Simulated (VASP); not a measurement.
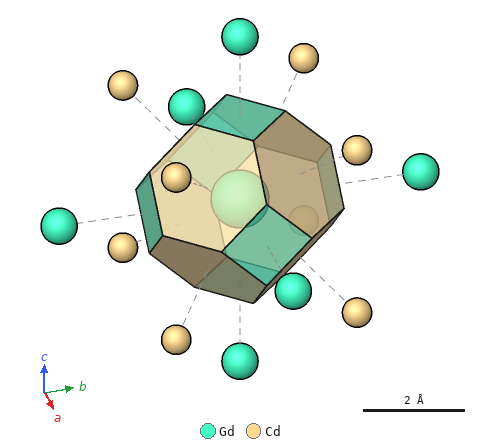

Voronoi–Dirichlet polyhedron, computed geometrically; every face belongs to one neighbour and no atomic radii are used. Central atom: Gd (1b) in GdCd; faces take the colour of the neighbour behind them. Source: the end point of a relaxation with VASP Kohn-Sham DFT of a periodic cell, r2SCAN, VASP PAW PBE potentials, recommended (VASP).

GdCd, space group Pm-3m (No. 221), a = 3.758 Å, b = 3.758 Å, c = 3.758 Å, α = 90.00°, β = 90.00°, γ = 90.00°

```json
{"site": "Gd", "Wyckoff": "1b", "x": "0.5000", "y": "0.5000", "z": "0.5000"}
{"site": "Cd", "Wyckoff": "1a", "x": "0.0000", "y": "0.0000", "z": "0.0000"}
```

### What is the volume of this Voronoi cell?

26.5 Å³, equal to the mean volume per atom.

### Which neighbours share a face with the central atom?

8 Cd (79 % of the solid angle) and 6 Gd (21 % of the solid angle).

### Give the Voronoi index ⟨n3,n4,n5,n6,…⟩ (numbers of faces with 3, 4, 5, 6 … edges).

14 faces, index ⟨0,6,0,8⟩: a truncated octahedron, as in the body-centred cubic structure.

The r2SCAN cell relaxation behind this (2 atoms in its input) needed 14 min on one MPI rank of Intel Xeon Platinum 8259CL (Skylake/Cascade Lake). The command was `mpirun -np 1 vasp_std > vasp.out`. The host was shared with other jobs, which can slow a run.
